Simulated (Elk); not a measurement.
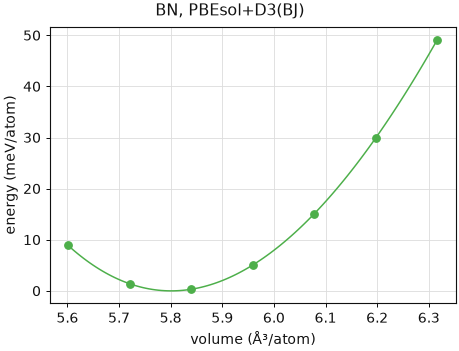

Plotted: energy against volume for BN, space group F-43m (No. 216).

Cell as given: a = 2.564 Å, b = 2.564 Å, c = 2.564 Å, α = 60.00°, β = 60.00°, γ = 60.00°; 2 atoms.

Calculation (Elk 11.2.3 (patched build)): all-electron LAPW DFT, no spin polarisation; energies at scaled volumes of the given cell, shape and fractions fixed, counted from the fit's minimum, third-order Birch-Murnaghan fit. Level: PBEsol with D3(BJ).

- k mesh: 10×10×10
- occupations: Fermi–Dirac
- smearing width: 0.05 eV
- potentials: APW+lo converged
- program settings: rgkmax 10

Give the values behind the plot as a table.

```csv
volume (Å³/atom),energy (meV/atom)
5.6017,8.88
5.7209,1.39
5.8401,0.32
5.9593,5.06
6.0785,15.11
6.1977,29.96
6.3168,49.18
```

Timing: the PBEsol+D3(BJ) equation of state behind this (2 atoms in its input) needed 18 min on 2 threads of Intel Xeon Platinum 8488C (Sapphire Rapids). The host was shared with other jobs.
